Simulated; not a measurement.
Geometry relaxation, with input and output: SiO$_{2}$ (part 1 of 2)

- system: SiO$_{2}$ (P1, 9 atoms in the cell)
- method: DFT PBE, scalar-relativistic, plane waves, PAW, no spin polarisation

The structure derives from an entry of the Crystallography Open Database. It belongs to a series of runs on one base structure; here: all atoms moved at random, sigma 0.15 A a component; relaxed back.

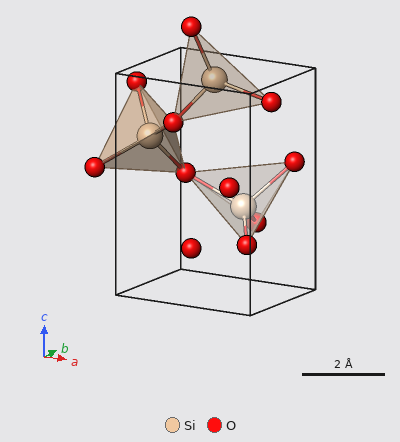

**Figure 1.** The starting structure (polyhedral view of the cell of the calculation, seen slightly off an axis; polyhedra are completed across the faces of the cell). An atom can appear more than once, as a periodic image.

## Input
```yaml
crystal:
  lattice:
    - [5.020140861, 0.0, 0.0]
    - [-2.5100704305, 4.3475695162, 0.0]
    - [0.0, 0.0, 5.5089608471]
  atoms:
    - { symbol: Si, position: [0.4765102357, -0.0242708723, 0.3297274101] }
    - { symbol: Si, position: [1.0239727507, 0.4759161279, 0.6649581192] }
    - { symbol: Si, position: [0.5003129429, 0.4815238937, -0.0380379617] }
    - { symbol: O, position: [0.43847545, 0.2529713768, 0.2218823108] }
    - { symbol: O, position: [0.7509338643, 0.1922465676, 0.5316255098] }
    - { symbol: O, position: [0.8675969081, 0.5969320435, 0.8815250902] }
    - { symbol: O, position: [0.2375512994, 0.3935117544, 0.7552212456] }
    - { symbol: O, position: [0.1460426787, 0.7719042809, 0.4757377835] }
    - { symbol: O, position: [0.5586038702, 0.8592648275, 0.1773604924] }
basis:
  ecutwfc: 420
kpoints:
  mp_grid: { grid: [6, 6, 4] }
hamiltonian:
  xc: pbe
scf:
  occupations: { method: gaussian, width: 0.05 }
output:
  forces: true
  stress: true
  eigenvalues: true
relax:
  adjacent_minimum: "off"
  f_tol: 0.01
  max_steps: 80
  cell: { stress_tol: 0.1 }
```

Run on 2 threads of Intel Xeon (Granite Rapids), 32 GiB of memory available, shared host.

Launch command:
```bash
dft run input.yaml --threads 2 --pin off --max-ram 5120MiB --backend cpu --events-out ev --progress --plain --runs-dir out
```

## Log
```
Engine: dft, x86_64-unknown-linux-gnu
Pseudopotentials: kind: paw
Pseudopotential: Si, paw, valence charge 4, recommended cutoff 420 eV (normal), Si.paw
Pseudopotential: O, paw, valence charge 6, recommended cutoff 420 eV (normal), O.paw
Functional definition: PBE
  parameter kappa = 0.804
  parameter beta = 0.06672455060314922
  exchange = pbe_x(kappa = kappa, mu = beta*pi^2/3)
  correlation = pbe_c(beta = beta)
Crystal: 9 atoms, lattice volume = 120.235 Å³
Basis set: ecut = 420 eV, 2365 PW (Γ), exchange–correlation on 72×72×80 points (8 copies of the dense FFT grid, shifted against one another)
Bands: 33, of which v1, the nominal top of the filled ones, is band 24 counted from 1 (23 counted from 0)
Symmetry: 1 space group operations
Space group: P1 (ITA 1), of the structure as read, at distance tolerance 4.9e-5 Å
k-points: 76 of 144 (time reversal used)
Non-local potential: Si, projectors of the file, l = 0: 2, l = 1: 2, l = 2: 2
Non-local potential: O, projectors of the file, l = 0: 2, l = 1: 2, l = 2: 1
PAW form: soft (Blöchl's): semilocal exchange-correlation on the pseudo side does not see the compensation charge
PAW one-centre angular grid: Si, 110 points (default); XC on 64 Gauss nodes
PAW one-centre angular grid: O, 110 points (default); XC on 64 Gauss nodes
Initial density: superposition of atomic densities (neutral atoms: chi_scale 0, normalization atom), corrected by the library's trained network
Initial wavefunctions: pseudopotential atomic-orbital guess
Functional: x = pbe(κ = 0.804, μ = 0.2195149727645171), c = pbe(β = 0.06672455060314922)
SCF iter   1: F=—  HF=-5311.993874 eV  |F-HF|=—  |Δ(HF+E_count)|=         —  Δρ=3.86e-3  dr2=1.07e-2  ethr=1.77e-3  ⟨swp⟩=6.8  Hψ=14238  notcnv=0  defer=87
preconditioner: auto → Resta (q_TF=auto, 2.341 Å⁻¹)  ε∞=3.2  [insulator: Δε(μ)=3.747 eV  Ē_g=15.882 eV  σ=0.050 eV  W_gap=1.00  n_scr=22 (ndim 8)  ℏωp=23.5 eV  f_vac=0.144  D(μ)=0.00/eV (n_scr^D=0)  ε∞_Penn≈3.2]
SCF iter   2: F=—  HF=-5311.997183 eV  |F-HF|=—  |Δ(HF+E_count)|=   3.31e-3  Δρ=1.95e-3  dr2=2.31e-3  ethr=2.23e-5  ⟨swp⟩=2.4  Hψ=4669  notcnv=0  defer=304
SCF iter   3: F=—  HF=-5311.998806 eV  |F-HF|=—  |Δ(HF+E_count)|=   1.62e-3  Δρ=7.84e-4  dr2=6.87e-4  ethr=4.81e-6  ⟨swp⟩=2.0  Hψ=3496  notcnv=0  defer=304
SCF iter   4: F=—  HF=-5311.998874 eV  |F-HF|=—  |Δ(HF+E_count)|=   6.83e-5  Δρ=1.91e-4  dr2=4.82e-5  ethr=1.43e-6  ⟨swp⟩=2.0  Hψ=3417  notcnv=0  defer=304
SCF iter   5: F=—  HF=-5311.998875 eV  |F-HF|=—  |Δ(HF+E_count)|=   6.88e-7  Δρ=9.85e-5  dr2=9.87e-6  ethr=1.00e-7  ⟨swp⟩=2.0  Hψ=3520  notcnv=0  defer=304
SCF iter   6: F=—  HF=-5311.998876 eV  |F-HF|=—  |Δ(HF+E_count)|=   1.03e-6  Δρ=3.41e-5  dr2=1.10e-6  ethr=2.06e-8  ⟨swp⟩=2.0  Hψ=3965  notcnv=0  defer=304
SCF iter   7: F=-5311.998876 eV  HF=-5311.998876 eV  |F-HF|=1.13e-7  |Δ(HF+E_count)|=   4.44e-7  Δρ=8.68e-6  dr2=9.18e-8  ethr=2.08e-10  ⟨swp⟩=11.4  Hψ=14475  notcnv=0
SCF 1 converged in 7 iterations: F = -5311.998876 eV  dr2 = 9.18e-8
  greatest PAW one-centre occupation: 0.895 electrons in one spin orbital (limit 2), on the O atom at site 8 (counted from 0), in its partial waves of l = 0
relax step   1: F+E_penalty+E_count = -5311.99887628 eV  Δ(F+E_penalty+E_count) = +0.000e0 eV  max|allowed force component| = 3.430e1 eV/Å  Δτ_max = 0.0000 Å  P = +26.686 GPa  Ω = 120.235 Å³  (7 SCF iters, dr2 threshold 1.00e-7 eV, accepted)
Crystal: 9 atoms, lattice volume = 118.945 Å³
Basis set: ecut = 420 eV, 2351 PW (Γ), exchange–correlation on 72×72×80 points (8 copies of the dense FFT grid, shifted against one another)
Initial density: handed on by an earlier stage of this run
Initial wavefunctions: those handed on with the density
iter 1 solved again at ethr=2.56e-3 eV; its pass at ethr=3.10e-3 eV (dr2=1.23e0 eV) is discarded
SCF iter   1: F=—  HF=-5319.917577 eV  |F-HF|=—  |Δ(HF+E_count)|=         —  Δρ=3.52e-2  dr2=1.23e0  ethr=2.56e-3  ⟨swp⟩=1.4  Hψ=14791  notcnv=0
preconditioner: auto → Resta (q_TF=auto, 2.345 Å⁻¹)  ε∞=3.1  [insulator: Δε(μ)=4.563 eV  Ē_g=16.189 eV  σ=0.050 eV  W_gap=1.00  n_scr=22 (ndim 8)  ℏωp=23.6 eV  f_vac=0.139  D(μ)=0.00/eV (n_scr^D=0)  ε∞_Penn≈3.1]
SCF iter   2: F=—  HF=-5319.541682 eV  |F-HF|=—  |Δ(HF+E_count)|=   3.76e-1  Δρ=1.56e-2  dr2=2.08e-1  ethr=2.56e-3  ⟨swp⟩=3.9  Hψ=5119  notcnv=0  defer=2
SCF iter   3: F=—  HF=-5319.477542 eV  |F-HF|=—  |Δ(HF+E_count)|=   6.41e-2  Δρ=3.55e-3  dr2=1.14e-2  ethr=4.34e-4  ⟨swp⟩=3.1  Hψ=5581  notcnv=0  defer=6
SCF iter   4: F=—  HF=-5319.475375 eV  |F-HF|=—  |Δ(HF+E_count)|=   2.17e-3  Δρ=1.19e-3  dr2=1.42e-3  ethr=2.38e-5  ⟨swp⟩=2.4  Hψ=4807  notcnv=0  defer=72
SCF iter   5: F=—  HF=-5319.475322 eV  |F-HF|=—  |Δ(HF+E_count)|=   5.24e-5  Δρ=2.77e-4  dr2=1.10e-4  ethr=2.96e-6  ⟨swp⟩=2.4  Hψ=4027  notcnv=0  defer=72
SCF iter   6: F=—  HF=-5319.475356 eV  |F-HF|=—  |Δ(HF+E_count)|=   3.40e-5  Δρ=1.44e-4  dr2=1.88e-5  ethr=2.29e-7  ⟨swp⟩=2.0  Hψ=3854  notcnv=0  defer=72
SCF iter   7: F=-5319.475354 eV  HF=-5319.475354 eV  |F-HF|=5.70e-7  |Δ(HF+E_count)|=   2.61e-6  Δρ=2.68e-5  dr2=8.30e-7  ethr=1.87e-9  ⟨swp⟩=10.4  Hψ=15664  notcnv=0
SCF 2 converged in 7 iterations: F = -5319.475354 eV  dr2 = 8.30e-7
  greatest PAW one-centre occupation: 0.873 electrons in one spin orbital (limit 2), on the O atom at site 8 (counted from 0), in its partial waves of l = 0
relax step   2: F+E_penalty+E_count = -5319.47535412 eV  Δ(F+E_penalty+E_count) = -7.476e0 eV  max|allowed force component| = 1.139e1 eV/Å  Δτ_max = 0.1998 Å  P = +7.518 GPa  Ω = 118.945 Å³  energy of the carried Pulay correction = +4.542e-3 eV  (7 SCF iters, dr2 threshold 9.00e-7 eV, accepted)
Crystal: 9 atoms, lattice volume = 119.256 Å³
Basis set: ecut = 420 eV, 2343 PW (Γ), exchange–correlation on 72×72×80 points (8 copies of the dense FFT grid, shifted against one another)
iter 1 solved again at ethr=2.16e-3 eV; its pass at ethr=3.10e-3 eV (dr2=1.04e0 eV) is discarded
SCF iter   1: F=—  HF=-5322.516261 eV  |F-HF|=—  |Δ(HF+E_count)|=         —  Δρ=3.01e-2  dr2=1.04e0  ethr=2.16e-3  ⟨swp⟩=1.4  Hψ=15273  notcnv=0
preconditioner: auto → Resta (q_TF=auto, 2.344 Å⁻¹)  ε∞=3.0  [insulator: Δε(μ)=5.597 eV  Ē_g=16.703 eV  σ=0.050 eV  W_gap=1.00  n_scr=22 (ndim 8)  ℏωp=23.6 eV  f_vac=0.148  D(μ)=0.00/eV (n_scr^D=0)  ε∞_Penn≈3.0]
SCF iter   2: F=—  HF=-5322.192277 eV  |F-HF|=—  |Δ(HF+E_count)|=   3.24e-1  Δρ=1.35e-2  dr2=1.97e-1  ethr=2.16e-3  ⟨swp⟩=3.5  Hψ=5059  notcnv=0
SCF iter   3: F=—  HF=-5322.135425 eV  |F-HF|=—  |Δ(HF+E_count)|=   5.69e-2  Δρ=4.88e-3  dr2=2.20e-2  ethr=4.11e-4  ⟨swp⟩=3.4  Hψ=5281  notcnv=0  defer=21
SCF iter   4: F=—  HF=-5322.131486 eV  |F-HF|=—  |Δ(HF+E_count)|=   3.94e-3  Δρ=1.44e-3  dr2=2.68e-3  ethr=4.59e-5  ⟨swp⟩=2.4  Hψ=4837  notcnv=0  defer=105
SCF iter   5: F=—  HF=-5322.131813 eV  |F-HF|=—  |Δ(HF+E_count)|=   3.27e-4  Δρ=3.63e-4  dr2=1.53e-4  ethr=5.58e-6  ⟨swp⟩=2.6  Hψ=4500  notcnv=0  defer=105
SCF iter   6: F=—  HF=-5322.131906 eV  |F-HF|=—  |Δ(HF+E_count)|=   9.29e-5  Δρ=1.96e-4  dr2=3.34e-5  ethr=3.18e-7  ⟨swp⟩=2.0  Hψ=4035  notcnv=0  defer=105
SCF iter   7: F=—  HF=-5322.131910 eV  |F-HF|=—  |Δ(HF+E_count)|=   3.40e-6  Δρ=3.02e-5  dr2=1.00e-6  ethr=6.95e-8  ⟨swp⟩=2.0  Hψ=3776  notcnv=0  defer=105
SCF iter   8: F=-5322.131911 eV  HF=-5322.131911 eV  |F-HF|=1.01e-7  |Δ(HF+E_count)|=   1.36e-6  Δρ=1.78e-5  dr2=2.80e-7  ethr=1.87e-9  ⟨swp⟩=10.5  Hψ=12876  notcnv=0
SCF 3 converged in 8 iterations: F = -5322.131911 eV  dr2 = 2.80e-7
  greatest PAW one-centre occupation: 0.863 electrons in one spin orbital (limit 2), on the O atom at site 8 (counted from 0), in its partial waves of l = 0
relax step   3: F+E_penalty+E_count = -5322.13191100 eV  Δ(F+E_penalty+E_count) = -2.657e0 eV  max|allowed force component| = 1.572e0 eV/Å  Δτ_max = 0.2000 Å  P = +1.377 GPa  Ω = 119.256 Å³  energy of the carried Pulay correction = +3.444e-3 eV  (8 SCF iters, dr2 threshold 9.00e-7 eV, accepted)
Crystal: 9 atoms, lattice volume = 119.676 Å³
Basis set: ecut = 420 eV, 2359 PW (Γ), exchange–correlation on 72×72×80 points (8 copies of the dense FFT grid, shifted against one another)
iter 1 solved again at ethr=8.52e-5 eV; its pass at ethr=3.10e-3 eV (dr2=4.09e-2 eV) is discarded
SCF iter   1: F=—  HF=-5322.236414 eV  |F-HF|=—  |Δ(HF+E_count)|=         —  Δρ=6.70e-3  dr2=4.16e-2  ethr=8.52e-5  ⟨swp⟩=2.4  Hψ=13131  notcnv=0
preconditioner: auto → Resta (q_TF=auto, 2.343 Å⁻¹)  ε∞=3.0  [insulator: Δε(μ)=5.649 eV  Ē_g=16.656 eV  σ=0.050 eV  W_gap=1.00  n_scr=22 (ndim 8)  ℏωp=23.5 eV  f_vac=0.143  D(μ)=0.00/eV (n_scr^D=0)  ε∞_Penn≈3.0]
SCF iter   2: F=—  HF=-5322.223427 eV  |F-HF|=—  |Δ(HF+E_count)|=   1.30e-2  Δρ=2.95e-3  dr2=9.39e-3  ethr=8.52e-5  ⟨swp⟩=2.9  Hψ=4645  notcnv=0
SCF iter   3: F=—  HF=-5322.220527 eV  |F-HF|=—  |Δ(HF+E_count)|=   2.90e-3  Δρ=1.22e-3  dr2=1.28e-3  ethr=1.96e-5  ⟨swp⟩=2.1  Hψ=3792  notcnv=0
SCF iter   4: F=—  HF=-5322.220262 eV  |F-HF|=—  |Δ(HF+E_count)|=   2.65e-4  Δρ=2.89e-4  dr2=1.19e-4  ethr=2.66e-6  ⟨swp⟩=2.0  Hψ=3898  notcnv=0
SCF iter   5: F=—  HF=-5322.220278 eV  |F-HF|=—  |Δ(HF+E_count)|=   1.59e-5  Δρ=9.41e-5  dr2=9.08e-6  ethr=2.49e-7  ⟨swp⟩=2.9  Hψ=4527  notcnv=0
SCF iter   6: F=—  HF=-5322.220281 eV  |F-HF|=—  |Δ(HF+E_count)|=   2.35e-6  Δρ=4.42e-5  dr2=1.82e-6  ethr=1.89e-8  ⟨swp⟩=2.0  Hψ=4015  notcnv=0
SCF iter   7: F=-5322.220281 eV  HF=-5322.220281 eV  |F-HF|=6.17e-8  |Δ(HF+E_count)|=   5.09e-7  Δρ=8.08e-6  dr2=7.24e-8  ethr=1.87e-9  ⟨swp⟩=7.8  Hψ=11405  notcnv=0
SCF 4 converged in 7 iterations: F = -5322.220281 eV  dr2 = 7.24e-8
  greatest PAW one-centre occupation: 0.861 electrons in one spin orbital (limit 2), on the O atom at site 5 (counted from 0), in its partial waves of l = 0
relax step   4: F+E_penalty+E_count = -5322.22028112 eV  Δ(F+E_penalty+E_count) = -8.837e-2 eV  max|allowed force component| = 3.368e-2 eV/Å  Δτ_max = 0.0489 Å  P = +0.141 GPa  Ω = 119.676 Å³  energy of the carried Pulay correction = +1.965e-3 eV  (7 SCF iters, dr2 threshold 9.00e-7 eV, accepted)
Crystal: 9 atoms, lattice volume = 119.899 Å³
Basis set: ecut = 420 eV, 2347 PW (Γ), exchange–correlation on 72×72×80 points (8 copies of the dense FFT grid, shifted against one another)
iter 1 solved again at ethr=4.80e-5 eV; its pass at ethr=3.10e-3 eV (dr2=2.31e-2 eV) is discarded
SCF iter   1: F=—  HF=-5322.230250 eV  |F-HF|=—  |Δ(HF+E_count)|=         —  Δρ=5.52e-3  dr2=2.38e-2  ethr=4.80e-5  ⟨swp⟩=2.1  Hψ=12982  notcnv=0
preconditioner: auto → Resta (q_TF=auto, 2.342 Å⁻¹)  ε∞=3.0  [insulator: Δε(μ)=5.691 eV  Ē_g=16.662 eV  σ=0.050 eV  W_gap=1.00  n_scr=22 (ndim 8)  ℏωp=23.5 eV  f_vac=0.145  D(μ)=0.00/eV (n_scr^D=0)  ε∞_Penn≈3.0]
SCF iter   2: F=—  HF=-5322.224526 eV  |F-HF|=—  |Δ(HF+E_count)|=   5.72e-3  Δρ=2.92e-3  dr2=6.41e-3  ethr=4.80e-5  ⟨swp⟩=1.0  Hψ=2508  notcnv=0
SCF iter   3: F=—  HF=-5322.223137 eV  |F-HF|=—  |Δ(HF+E_count)|=   1.39e-3  Δρ=3.49e-4  dr2=8.50e-5  ethr=1.33e-5  ⟨swp⟩=2.4  Hψ=3930  notcnv=0
SCF iter   4: F=—  HF=-5322.223166 eV  |F-HF|=—  |Δ(HF+E_count)|=   2.93e-5  Δρ=2.33e-4  dr2=4.62e-5  ethr=1.77e-7  ⟨swp⟩=2.0  Hψ=4295  notcnv=0
SCF iter   5: F=—  HF=-5322.223157 eV  |F-HF|=—  |Δ(HF+E_count)|=   9.28e-6  Δρ=4.02e-5  dr2=1.21e-6  ethr=9.62e-8  ⟨swp⟩=2.0  Hψ=3832  notcnv=0
SCF iter   6: F=-5322.223159 eV  HF=-5322.223159 eV  |F-HF|=6.96e-8  |Δ(HF+E_count)|=   1.94e-6  Δρ=1.37e-5  dr2=1.61e-7  ethr=8.74e-10  ⟨swp⟩=8.1  Hψ=11912  notcnv=0
SCF 5 converged in 6 iterations: F = -5322.223159 eV  dr2 = 1.61e-7
relax step   5: F+E_penalty+E_count = -5322.22315881 eV  Δ(F+E_penalty+E_count) = -2.878e-3 eV  max|allowed force component| = 7.126e-3 eV/Å  Δτ_max = 0.0462 Å  P = +0.088 GPa  Ω = 119.899 Å³  energy of the carried Pulay correction = +1.181e-3 eV  (6 SCF iters, dr2 threshold 4.19e-7 eV, accepted)
Crystal: 9 atoms, lattice volume = 120.341 Å³
iter 1 solved again at ethr=9.92e-6 eV; its pass at ethr=3.10e-3 eV (dr2=4.76e-3 eV) is discarded
SCF iter   1: F=—  HF=-5322.223328 eV  |F-HF|=—  |Δ(HF+E_count)|=         —  Δρ=2.60e-3  dr2=5.24e-3  ethr=9.92e-6  ⟨swp⟩=3.2  Hψ=13101  notcnv=0
preconditioner: auto → Resta (q_TF=auto, 2.341 Å⁻¹)  ε∞=3.0  [insulator: Δε(μ)=5.678 eV  Ē_g=16.651 eV  σ=0.050 eV  W_gap=1.00  n_scr=22 (ndim 8)  ℏωp=23.5 eV  f_vac=0.148  D(μ)=0.00/eV (n_scr^D=0)  ε∞_Penn≈3.0]
SCF iter   2: F=—  HF=-5322.222141 eV  |F-HF|=—  |Δ(HF+E_count)|=   1.19e-3  Δρ=1.39e-3  dr2=1.40e-3  ethr=9.92e-6  ⟨swp⟩=1.7  Hψ=3452  notcnv=0
SCF iter   3: F=—  HF=-5322.221898 eV  |F-HF|=—  |Δ(HF+E_count)|=   2.43e-4  Δρ=2.51e-4  dr2=4.97e-5  ethr=2.92e-6  ⟨swp⟩=2.8  Hψ=4171  notcnv=0
SCF iter   4: F=—  HF=-5322.221895 eV  |F-HF|=—  |Δ(HF+E_count)|=   3.17e-6  Δρ=1.03e-4  dr2=8.17e-6  ethr=1.04e-7  ⟨swp⟩=2.0  Hψ=4102  notcnv=0
SCF iter   5: F=—  HF=-5322.221896 eV  |F-HF|=—  |Δ(HF+E_count)|=   1.01e-6  Δρ=3.02e-5  dr2=7.26e-7  ethr=1.70e-8  ⟨swp⟩=2.1  Hψ=3719  notcnv=0
SCF iter   6: F=—  HF=-5322.221896 eV  |F-HF|=—  |Δ(HF+E_count)|=   3.94e-7  Δρ=1.08e-5  dr2=1.08e-7  ethr=2.04e-10  ⟨swp⟩=7.6  Hψ=12725  notcnv=0
SCF iter   7: F=-5322.221897 eV  HF=-5322.221897 eV  |F-HF|=3.33e-9  |Δ(HF+E_count)|=   5.26e-8  Δρ=1.33e-6  dr2=1.65e-9  ethr=2.04e-10  ⟨swp⟩=4.1  Hψ=8079  notcnv=0
SCF 6 converged in 7 iterations: F = -5322.221897 eV  dr2 = 1.65e-9
  greatest PAW one-centre occupation: 0.861 electrons in one spin orbital (limit 2), on the O atom at site 7 (counted from 0), in its partial waves of l = 0
relax step   6: F+E_penalty+E_count = -5322.22189654 eV  Δ(F+E_penalty+E_count) = +1.262e-3 eV  max|allowed force component| = 2.475e-2 eV/Å  Δτ_max = 0.0216 Å  P = -0.065 GPa  Ω = 120.341 Å³  energy of the carried Pulay correction = -3.711e-4 eV  (7 SCF iters, dr2 threshold 9.82e-8 eV, accepted)
Crystal: 9 atoms, lattice volume = 120.311 Å³
iter 1 solved again at ethr=4.79e-7 eV; its pass at ethr=3.10e-3 eV (dr2=2.30e-4 eV) is discarded
SCF iter   1: F=—  HF=-5322.222383 eV  |F-HF|=—  |Δ(HF+E_count)|=         —  Δρ=5.26e-4  dr2=2.62e-4  ethr=4.79e-7  ⟨swp⟩=3.0  Hψ=12046  notcnv=0
preconditioner: auto → Resta (q_TF=auto, 2.341 Å⁻¹)  ε∞=3.0  [insulator: Δε(μ)=5.683 eV  Ē_g=16.655 eV  σ=0.050 eV  W_gap=1.00  n_scr=22 (ndim 8)  ℏωp=23.5 eV  f_vac=0.147  D(μ)=0.00/eV (n_scr^D=0)  ε∞_Penn≈3.0]
SCF iter   2: F=—  HF=-5322.222318 eV  |F-HF|=—  |Δ(HF+E_count)|=   6.51e-5  Δρ=2.70e-4  dr2=6.77e-5  ethr=4.79e-7  ⟨swp⟩=2.0  Hψ=3890  notcnv=0
SCF iter   3: F=—  HF=-5322.222302 eV  |F-HF|=—  |Δ(HF+E_count)|=   1.59e-5  Δρ=9.90e-5  dr2=9.58e-6  ethr=1.41e-7  ⟨swp⟩=2.0  Hψ=3856  notcnv=0
SCF iter   4: F=—  HF=-5322.222300 eV  |F-HF|=—  |Δ(HF+E_count)|=   2.03e-6  Δρ=2.26e-5  dr2=5.36e-7  ethr=2.00e-8  ⟨swp⟩=2.0  Hψ=3811  notcnv=0
SCF iter   5: F=-5322.222300 eV  HF=-5322.222300 eV  |F-HF|=4.37e-9  |Δ(HF+E_count)|=   1.67e-7  Δρ=6.84e-6  dr2=5.23e-8  ethr=3.69e-10  ⟨swp⟩=7.5  Hψ=11880  notcnv=0
SCF 7 converged in 5 iterations: F = -5322.222300 eV  dr2 = 5.23e-8
relax step   7: F+E_penalty+E_count = -5322.22230029 eV  Δ(F+E_penalty+E_count) = -4.037e-4 eV  max|allowed force component| = 1.088e-3 eV/Å  Δτ_max = 0.0043 Å  P = +0.002 GPa  Ω = 120.311 Å³  energy of the carried Pulay correction = -2.648e-4 eV  (5 SCF iters, dr2 threshold 1.77e-7 eV, accepted)
Initial wavefunctions: pseudopotential atomic-orbital guess (no wavefunctions were taken with the density)
iter 1 solved again at ethr=1.65e-7 eV; its pass at ethr=3.10e-3 eV (dr2=7.90e-5 eV) is discarded
SCF iter   1: F=—  HF=-5322.222511 eV  |F-HF|=—  |Δ(HF+E_count)|=         —  Δρ=7.65e-6  dr2=5.55e-8  ethr=1.65e-7  ⟨swp⟩=3.1  Hψ=20639  notcnv=0
preconditioner: auto → Resta (q_TF=auto, 2.341 Å⁻¹)  ε∞=3.0  [insulator: Δε(μ)=5.682 eV  Ē_g=16.655 eV  σ=0.050 eV  W_gap=1.00  n_scr=22 (ndim 8)  ℏωp=23.5 eV  f_vac=0.147  D(μ)=0.00/eV (n_scr^D=0)  ε∞_Penn≈3.0]
SCF iter   2: F=—  HF=-5322.222512 eV  |F-HF|=—  |Δ(HF+E_count)|=   8.69e-7  Δρ=3.79e-6  dr2=1.60e-8  ethr=1.16e-10  ⟨swp⟩=3.1  Hψ=5244  notcnv=0
SCF iter   3: F=—  HF=-5322.222512 eV  |F-HF|=—  |Δ(HF+E_count)|=   1.06e-8  Δρ=1.95e-6  dr2=6.14e-9  ethr=3.34e-11  ⟨swp⟩=2.0  Hψ=3861  notcnv=0
SCF iter   4: F=-5322.222512 eV  HF=-5322.222512 eV  |F-HF|=1.53e-10  |Δ(HF+E_count)|=   6.59e-9  Δρ=4.89e-7  dr2=1.61e-10  ethr=1.00e-12  ⟨swp⟩=5.2  Hψ=12425  notcnv=0
SCF 8 converged in 4 iterations: F = -5322.222512 eV  dr2 = 1.61e-10
relax step   8: F+E_penalty+E_count = -5322.22251217 eV  Δ(F+E_penalty+E_count) = -2.119e-4 eV  max|allowed force component| = 1.106e-3 eV/Å  Δτ_max = 0.0000 Å  P = +0.022 GPa  Ω = 120.311 Å³  stress off target by 2.44e-2 GPa  SCF on the basis re-selected at this cell (its energy is not comparable with the rows above)  (4 SCF iters)
```

Time and hardware: the PBE cell relaxation behind this (9 atoms in its input) needed 58 s of wall time on 2 threads of Intel Xeon 6975P-C (Granite Rapids). The machine was shared, and the program was a development build.
